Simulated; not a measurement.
# Geometry relaxation of Ir (part 2 of 2)

Continued. System: Ir (slab, 4 atoms in the cell). Method: DFT r2SCAN, scalar-relativistic, plane waves, PAW, no spin polarisation; cutoff 500 eV, 11×11×1 k-mesh, Gaussian smearing of 0.1 eV. The structure derives from an entry of the Crystallography Open Database. The input holds or restrains some coordinates. It belongs to a series of runs on one base structure; here: clean slab, lower half held.

Geometry of the input (Å; fractional positions):
```
2.7183  0.0000  0.0000
0.0000  2.7183  0.0000
0.0000  0.0000  22.7663
Ir 0.5000  0.5000  0.3734
Ir 0.0000  0.0000  0.4578
Ir 0.5000  0.5000  0.5422
Ir 0.0000  0.0000  0.6266
```

### Output, continued
```
SCF iter   1: F=—  HF=-47791.855309 eV  |F-HF|=—  |Δ(HF+E_count)|=         —  Δρ=1.30e-5  dr2=5.41e-7  dr2_τ=7.36e-8  ethr=7.96e-10  p=0.000 e·Å  D=1.63e-5 V/Å  ΔV_dip=-0.00 eV  dr2_dipole=2.55e-13  V_vac-E_F(+/−)=5.65/5.65 eV  ⟨swp⟩=1.0  Hψ=2226  notcnv=0
efield: sawtooth ramp at fractional position 0.9800 (handed on by an earlier solve), width 0.0400; the density the first Hamiltonian is built on has a dipole p = 0.000 e·Å; the dipole correction subtracts the counter field D = 1.63e-5 V/Å, which shifts the + side's vacuum level by -0.00 eV against the − side's; the planar-averaged density in the ramp window peaks in size at 1.1e-5 e/Å³
preconditioner: auto → LDOS  [metal: Δε(μ)=0.046 eV  Ē_g=6.350 eV  σ=0.100 eV  W_gap=0.25  n_scr=28 (ndim 8)  ℏωp=17.2 eV  f_vac=0.591  D(μ)=5.92/eV (n_scr^D=46)  β→1.0]
SCF iter   2: F=—  HF=-47791.855309 eV  |F-HF|=—  |Δ(HF+E_count)|=   1.44e-7  Δρ=1.33e-5  dr2=7.12e-7  dr2_τ=4.14e-8  ethr=7.95e-10  p=0.000 e·Å  D=2.22e-5 V/Å  ΔV_dip=-0.00 eV  dr2_dipole=1.83e-8  V_vac-E_F(+/−)=5.65/5.65 eV  ⟨swp⟩=3.1  Hψ=1687  notcnv=0
SCF iter   3: F=-47791.855309 eV  HF=-47791.855309 eV  |F-HF|=2.21e-9  |Δ(HF+E_count)|=   1.34e-7  Δρ=2.24e-6  dr2=2.30e-8  dr2_τ=7.60e-10  ethr=1.47e-10  p=0.000 e·Å  D=3.89e-5 V/Å  ΔV_dip=-0.00 eV  dr2_dipole=2.19e-9  V_vac-E_F(+/−)=5.65/5.65 eV  ⟨swp⟩=11.3  Hψ=7466  notcnv=0
SCF 5 converged in 3 iterations: F = -47791.855309 eV  dr2 = 2.30e-8
relax step   5: F+E_penalty+E_count = -47791.85530857 eV  Δ(F+E_penalty+E_count) = -2.842e-7 eV  max|allowed force component| = 4.000e-3 eV/Å  Δτ_max = 0.0000 Å  (3 SCF iters, accepted)
iter 1 solved again at ethr=3.44e-11 eV; its pass at ethr=3.10e-3 eV (dr2=2.34e-8 eV) is discarded
SCF iter   1: F=—  HF=-47791.855309 eV  |F-HF|=—  |Δ(HF+E_count)|=         —  Δρ=2.24e-6  dr2=2.30e-8  dr2_τ=7.61e-10  ethr=3.44e-11  p=0.000 e·Å  D=3.89e-5 V/Å  ΔV_dip=-0.00 eV  dr2_dipole=2.19e-9  V_vac-E_F(+/−)=5.65/5.65 eV  ⟨swp⟩=1.0  Hψ=2755  notcnv=0
efield: sawtooth ramp at fractional position 0.9800 (kept from the solve that this one continues, or follows in the run), width 0.0400; the density the first Hamiltonian is built on has a dipole p = 0.000 e·Å; the dipole correction subtracts the counter field D = 3.89e-5 V/Å, which shifts the + side's vacuum level by -0.00 eV against the − side's; the planar-averaged density in the ramp window peaks in size at 1.1e-5 e/Å³
SCF iter   2: F=-47791.855309 eV  HF=-47791.855309 eV  |F-HF|=1.22e-9  |Δ(HF+E_count)|=   1.05e-8  Δρ=1.41e-6  dr2=8.17e-9  dr2_τ=5.28e-10  ethr=3.38e-11  p=0.000 e·Å  D=5.42e-5 V/Å  ΔV_dip=-0.00 eV  dr2_dipole=2.21e-10  V_vac-E_F(+/−)=5.65/5.65 eV  ⟨swp⟩=12.2  Hψ=6697  notcnv=0
SCF 6 converged in 2 iterations: F = -47791.855309 eV  dr2 = 8.17e-9
```

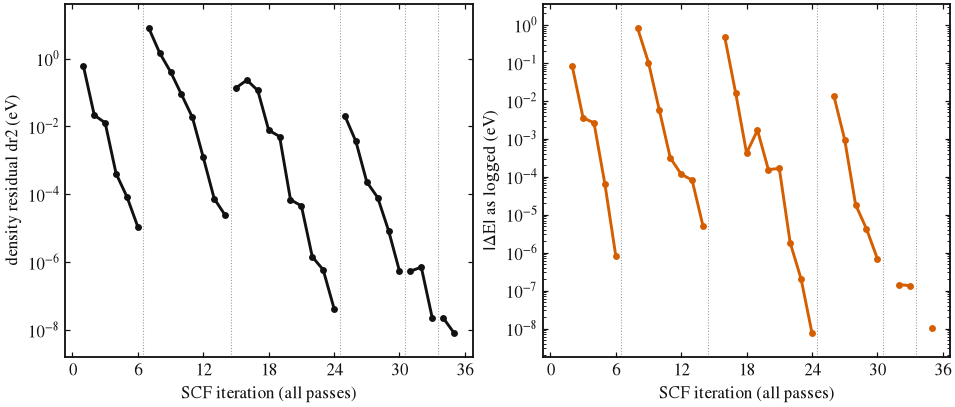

**Figure 1.** Convergence of the self-consistent field: density residual dr2 and size of the energy change against the SCF iteration. Dotted lines part the SCF passes that the log prints in full.

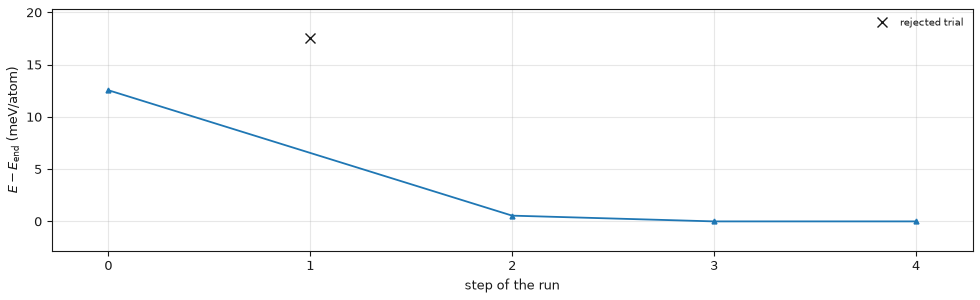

**Figure 2.** Progress of the restrained relaxation, step by step (the first geometry is step 0 here and step 1 in the log).

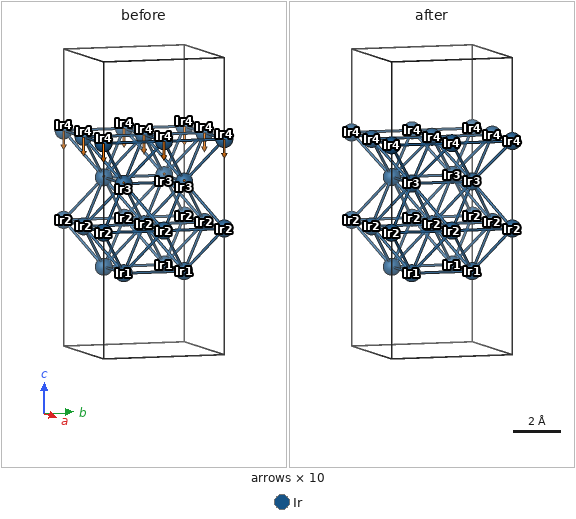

**Figure 3.** Before (left) and after (right) the restrained relaxation, at one scale (ball-and-stick view of the 2 × 2 repeat of the cell, with the vacuum cut short, seen slightly off an axis). The orange arrows give the displacements, magnified 10 times. After 4 geometry steps the energy has fallen by 12.6 meV per atom. Largest force component left free by the constraints: 0.98 eV/Å at the start, 0.004 eV/Å at the end. The line search rejected the trial step at point 1 (counted from 0) and went back. The largest move is that of Ir4, 0.086 Å. The cell doesn't change. Distances before and after: Ir3–Ir4 2.718 → 2.650 Å, Ir2–Ir3 2.718 → 2.727 Å. (Atoms are counted from 1 in the order of the input.)

```
WARN: The output density's exchange-correlation potential varies sharply where the density is thin. Do not read a vacuum level from v_tot or v_xc, or from such a field of the output density. On a cell that repeats whose density bears no net charge and no dipole along the vacuum's axis use v_es (v_loc + v_h of the components); under efield.dipole_correction with no amplitude use v_es + v_field, which holds any external_charges[].barrier, or the levels of the report's work_function block, which leave it out; under a non-zero efield.amplitude the vacuum is tilted and has no level; on a cell that repeats and bears such a dipole with no correction it is tilted too, and efield.dipole_correction with no amplitude gives each side of its ramp a level where efield: is served; in a cell that repeats whose density bears a net charge (total_charge, or a fill off its count) it is curved and has none; of a slab under crystal.periodic whose density bears no net charge use v_es, which has a level on each side, short of where the two are joined; of another it falls or rises all the way out and has none; of a slab beside external_charges read slab_vacuum_level instead, which it has where they leave it neutral. The grid or the basis barely resolves most such structure, and the values can differ between equally converged runs; as a rule a tighter scf.convergence.dr2_threshold does not remove it. Where the density itself ripples (under the LDA too) a higher basis.ecutwfc lessens it. The files hold the spikes' plane waves up to the density's cutoff. Files: v_tot_of_output_density and the like, and their columns of v_z.tsv (output.write_potential); v_xc_of_output_density and the like, and their columns of v_comp_z.tsv (output.write_potential_components). Measured: with its Gaussian average of σ = 0.25 Å subtracted twice, the exchange-correlation potential is over 0.1 eV at 2694 of the grid points where the equally averaged density (valence and model cores) is under 1e-3 e/Å³, and 0.555 eV at the most among them, at an averaged density of 5.2e-9 e/Å³. The input density's (outcome.potential() and, of a run that writes arrays, v_tot and v_xc) is over 0.1 eV, so measured, at 162 points of its own thin density, 0.416 eV at the most. See output.write_potential in the manual, Limitations
SCF converged after 2 iterations
Free energy (F): -47791.855309 eV
Harris-Foulkes:  -47791.855309 eV  (|F-HF|=1.22e-9)
Internal energy: -47791.825727 eV  (E = F + TS)
E sigma→0 (E₀):  -47791.840518 eV
Entropy (-TS):   -0.029582 eV (-7.395 meV/atom)
Fermi energy:    4.810596 eV
Dipole field:    D = 0.000076 V/Å  (p = 0.000071 e·Å, saw-weighted, corrected)
Work function:   Φ+ = 5.6487 eV   Φ− = 5.6504 eV
Levels:          The Fermi level and band energies are counted from a zero that moves with the ramp; work functions are not
--- Per-component energies (eV) ---
  E_band       = -1781.544504
  E_kinetic    = 2487.483287
  E_local      = -101389.051007  (includes V_loc(G=0)·N_el)
  E_nonlocal   = 298.198467
  E_hartree    = 49512.782292
  E_xc         = -1016.705622
  E_vxc        = -1327.244614  (∫ρ·V_xc dr)
  E_paw        = -36999.167723  (= ΣΔE_a)
  E_vpaw       = -959.406227  (= ΣTr[D̂ρ^β])
  E_aug_tail   = -0.000059  (compensation charges beyond the density's cutoff)
  E_vtau       = 82.917004  (kinetic-family band-sum trace: ∫τ·v_τ [+ j·A + Jᵃ·Aᵃ] dr)
  E_efield     = 0.000000  (sawtooth field / dipole correction)
  E_vefield    = 0.000094  (∫n·V_field dr)
  E_ewald      = 39315.902212
  E_core_change = -1.267574  (= ΣΔE_core)
  E_smearing   = -0.029582  (= −TS)
  E_closure    = 0.000000  (closes the sum)
  Σ components = -47791.855309   (vs F -47791.855309, Δ=0.00e0)
--- Forces (eV/Å), atoms counted from 1 ---
  atom   1  Ir     0.00000000     0.00000000     0.98448688
  atom   2  Ir    -0.00000000     0.00000000    -0.98924517
  atom   3  Ir     0.00000000     0.00000000     0.00075167
  atom   4  Ir     0.00000000     0.00000000     0.00400032
  max |Σ_I F_I| component: 6.31e-6 eV/Å
--- Band table (eV; the first three rows and the last of 21) ---
  k-point 0: bands = ["-90.2225", "-90.0494", "-89.3334", "-89.2262", "-46.6698", "-46.2927", "-46.2927", "-46.2703", "-46.0570", "-46.0570", "-45.4689", "-45.4128", "-45.4128", "-45.3678", "-45.2985", "-45.2985", "-5.8277", "-3.8170", "-2.7724", "-2.4457", "-2.1644", "-1.3278", "0.0942", "0.7929", "1.2954", "1.2954", "2.3905", "2.6617", "2.7491", "2.7491", "3.4475", "3.7395", "4.5635", "4.7219", "4.7219", "5.0386", "5.6027", "5.8673", "6.0717", "6.0717", "6.7258"]
  k-point 1: bands = ["-90.2202", "-90.0476", "-89.3315", "-89.2243", "-46.6619", "-46.3598", "-46.2869", "-46.2430", "-46.0945", "-46.0551", "-45.4660", "-45.4451", "-45.4109", "-45.3653", "-45.3321", "-45.2962", "-5.5884", "-3.6187", "-2.5947", "-2.2653", "-1.9773", "-1.1789", "0.1524", "0.9215", "1.2134", "1.3436", "1.7521", "2.5833", "2.7029", "3.3555", "3.4745", "3.7011", "3.8448", "4.0146", "4.9382", "5.1069", "5.3297", "5.6944", "6.0974", "6.1782", "8.0695"]
  k-point 2: bands = ["-90.2140", "-90.0429", "-89.3265", "-89.2192", "-46.6440", "-46.4732", "-46.2712", "-46.2441", "-46.1816", "-46.0503", "-45.5348", "-45.4556", "-45.4225", "-45.4060", "-45.3570", "-45.2900", "-4.9328", "-3.1857", "-2.2446", "-1.7418", "-1.6273", "-0.5148", "0.3495", "1.0956", "1.2112", "1.2448", "1.4512", "2.1757", "2.4361", "3.1559", "3.2569", "3.5635", "3.6367", "3.6483", "4.7060", "4.9313", "4.9987", "5.6908", "6.1633", "7.3003", "9.6356"]
  k-point 20: bands = ["-90.1698", "-90.0039", "-89.2862", "-89.1787", "-46.7235", "-46.7233", "-46.4588", "-46.4296", "-46.3886", "-46.2551", "-45.7833", "-45.7826", "-45.6738", "-45.6734", "-45.4401", "-45.3251", "-2.7646", "-2.5960", "-2.1374", "-2.1360", "-1.1380", "-0.9523", "-0.4579", "-0.4283", "1.9447", "2.0283", "3.9038", "3.9609", "4.8551", "4.8910", "5.2182", "5.2936", "5.8125", "6.1337", "6.6609", "6.8866", "7.8411", "9.2349", "11.0003", "12.2678", "13.0019"]
--- Relaxed structure (5 steps of the walk, 4 accepted, 0 SCFs on fresh bases) ---
  F+E_penalty+E_count = -47791.85530857 eV   max|allowed force component| = 4.000e-3 eV/Å
  atoms:
    - { symbol: Ir, position: [0.5, 0.5, 0.37335814370000003] }
    - { symbol: Ir, position: [0.0, 0.0, 0.4577860479] }
    - { symbol: Ir, position: [0.5, 0.5, 0.5427702248107932] }
    - { symbol: Ir, position: [-2.656913710920433e-35, 0.0, 0.6228805025946423] }
```

### Trajectory as extended XYZ (Å, eV, eV/Å), 5 frames, from step=1 to step=5
```
4
Lattice="2.7183 0.0000 0.0000 0.0000 2.7183 0.0000 0.0000 0.0000 22.7663" Properties=species:S:1:pos:R:3:forces:R:3 step=1 energy=-47791.80509
Ir    1.3591    1.3591    8.5000    0.0000   0.0000   0.9820
Ir    0.0000    0.0000   10.4221    0.0000   0.0000  -0.8914
Ir    1.3591    1.3591   12.3442    0.0000   0.0000   0.8914
Ir    0.0000    0.0000   14.2663    0.0000   0.0000  -0.9820
4
Lattice="2.7183 0.0000 0.0000 0.0000 2.7183 0.0000 0.0000 0.0000 22.7663" Properties=species:S:1:pos:R:3:forces:R:3 step=2 energy=-47791.78517 accepted=F
Ir    1.3591    1.3591    8.5000    0.0000   0.0000   0.9571
Ir    0.0000    0.0000   10.4221    0.0000   0.0000  -1.3298
Ir    1.3591    1.3591   12.3493    0.0000   0.0000  -1.0636
Ir    0.0000    0.0000   14.0730    0.0000   0.0000   1.4368
4
Lattice="2.7183 0.0000 0.0000 0.0000 2.7183 0.0000 0.0000 0.0000 22.7663" Properties=species:S:1:pos:R:3:forces:R:3 step=3 energy=-47791.85310
Ir    1.3591    1.3591    8.5000    0.0000   0.0000   1.0016
Ir    0.0000    0.0000   10.4221    0.0000   0.0000  -0.9683
Ir    1.3591    1.3591   12.3653    0.0000   0.0000  -0.2509
Ir    0.0000    0.0000   14.1702    0.0000   0.0000   0.2176
4
Lattice="2.7183 0.0000 0.0000 0.0000 2.7183 0.0000 0.0000 0.0000 22.7663" Properties=species:S:1:pos:R:3:forces:R:3 step=4 energy=-47791.85531
Ir    1.3591    1.3591    8.5000    0.0000   0.0000   0.9842
Ir    0.0000    0.0000   10.4221    0.0000   0.0000  -0.9890
Ir    1.3591    1.3591   12.3569    0.0000   0.0000   0.0007
Ir    0.0000    0.0000   14.1807    0.0000   0.0000   0.0037
4
Lattice="2.7183 0.0000 0.0000 0.0000 2.7183 0.0000 0.0000 0.0000 22.7663" Properties=species:S:1:pos:R:3:forces:R:3 step=5 energy=-47791.85531
Ir    1.3591    1.3591    8.5000    0.0000   0.0000   0.9845
Ir    0.0000    0.0000   10.4221    0.0000   0.0000  -0.9892
Ir    1.3591    1.3591   12.3569    0.0000   0.0000   0.0007
Ir    0.0000    0.0000   14.1807    0.0000   0.0000   0.0040
```

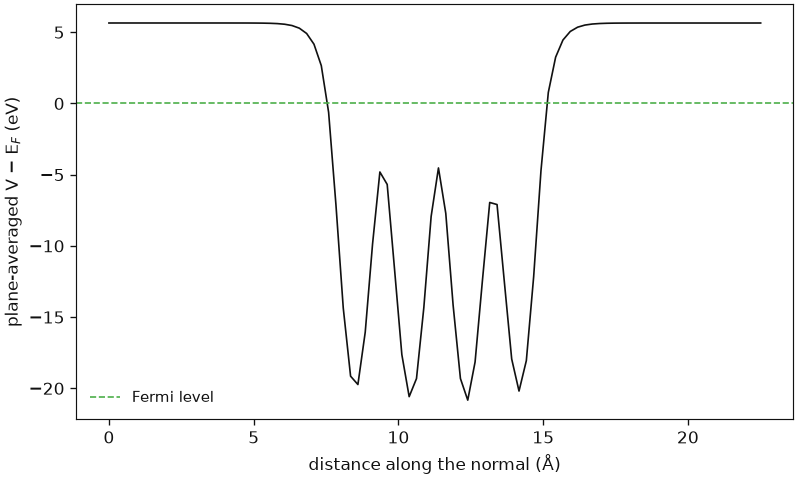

**Figure 4.** Plane average of the electrostatic potential energy of an electron across the cell, from the Fermi level. The vacuum level lies 5.65 eV above the Fermi level.

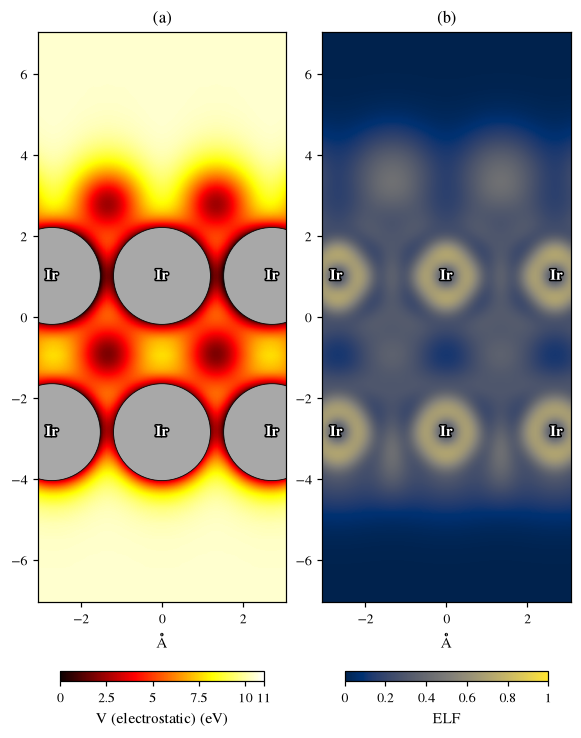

**Figure 5.** (a) electrostatic potential (local pseudopotential plus Hartree) felt by an electron; (b) ELF on the (100) plane of the calculation cell, a cut from vacuum to vacuum. Grey discs, where drawn, cover atomic cores. Ir–Ir (2.72 Å): the ELF is about 0.35 at the midpoint, as expected for metallic bonding. The strong features right at Ir lie inside the PAW spheres (semicore, d or f shells) and say nothing about bonding. The fields are those of the smooth PAW valence density.

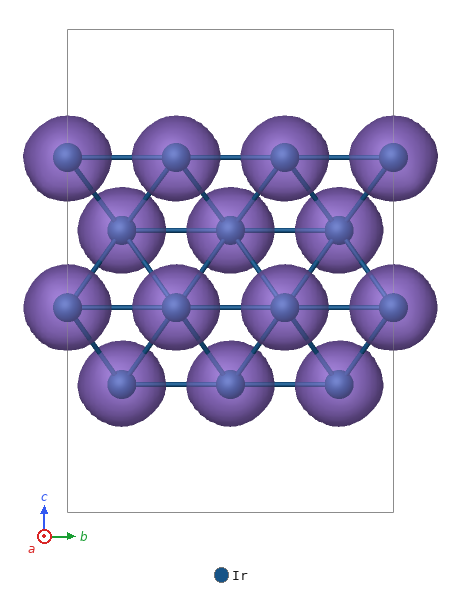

**Figure 6.** Isosurface of the valence charge density (pseudo) at 0.6 e/Å³ (purple), seen along the a axis. Sticks mark near contacts. At this value the density breaks into separate islands; it holds about 80 % of the electrons treated as valence (semicore included). It is pinched off along the Ir–Ir (2.65 Å) and Ir–Ir (2.72 Å) contacts. On the grid the lowest density along these lines, outside the cores, is 0.5 e/Å³ (Ir–Ir, 2.65 Å) and 0.44 e/Å³ (Ir–Ir, 2.72 Å).

### Summary

| quantity | value |
| --- | --- |
| outcome | converged under the restraints of the input |
| electrons treated | 68 |
| free energy | −47791.8553 eV |
| work function, top face | 5.65 eV |
| work function, bottom face | 5.65 eV |
| Fermi energy | 4.811 eV |
| gap on the k-point mesh | none (metallic) |
| final volume | 168.22 Å³ |
| work function (upper face) | 5.65 eV |
| largest force (length of the vector) at the end, held atoms and coordinates included | 0.989 eV/Å |
| wall time | 95 s (CPU time 3.1 min) |
| peak memory | 0.81 GiB |

### Notes

Warnings of the run: the exchange-correlation potential is rough where the density is thin. Spin–orbit coupling is left out, which matters for Ir.
